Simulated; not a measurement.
```
CELL_PARAMETERS angstrom
3.56658 0.00000 0.00000
-1.78329 3.08875 0.00000
0.00000 0.00000 27.38025
ATOMIC_POSITIONS crystal
O 0.00000 0.00000 0.31044
Hf 0.66667 0.33333 0.33703
O 0.33333 0.66667 0.36362
O 0.66667 0.33333 0.41680
Hf 0.33333 0.66667 0.44287
O 0.00000 0.00000 0.46945
O 0.33333 0.66667 0.52300
Hf 0.00000 0.00000 0.54973
O 0.66667 0.33333 0.57690
C 0.00000 0.00000 0.63267
H 0.00000 0.00000 0.67347
```

Relaxed with some atoms held in place (force components of up to 1.0 eV/Å remain on those); spin-polarised.

These are results of DFT PBEsol, scalar-relativistic, plane waves, PAW, not measurements.

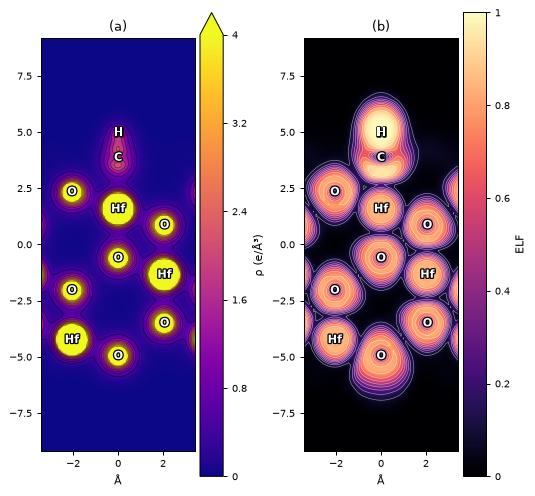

Hf3HCO6 (slab). (a) valence electron density; (b) ELF on the (110) plane of the calculation cell, a cut from vacuum to vacuum.

Core electrons are frozen (PAW), and the valence fields are smoothed inside the atomic spheres.

Question: What do the fields say about this system?

Answer: The section cuts through O, Hf, C and H sites.
C–H (1.12 Å): ρ is about 2 e/Å³ halfway; the ELF is about 1 at the midpoint (a covalent bond by its length).
Hf–O (2.17 Å): ρ at the midpoint is about 0.62 e/Å³; the ELF peaks at about 0.85 in the valence shell of O, 0.6 Å from its nucleus, and drops to about 0.15 between the two atoms: no shared electron pair shows on this line.
Hf–C (2.27 Å): the density is about 0.56 e/Å³ at the midpoint; the ELF peaks at about 0.95 in the valence shell of C, 0.7 Å from its nucleus, and is about 0.25 at the midpoint; no shared electron pair shows on this line.
The density dies away to nearly zero in the vacuum.
The features right at Hf lie inside the PAW spheres, where the map follows smoothed inner orbitals and isn't to be read closely.

The PBEsol relaxation behind this (11 atoms in its input) needed 73 s on 2 threads of AMD EPYC 9R45 (Zen 5), with a peak memory of 0.91 GiB. Command: `dft run input.yaml --threads 2 --pin off --max-ram 5120MiB --backend cpu --events-out ev --progress --plain --runs-dir out`. The host was shared, so the time is rough. The program was a development build.
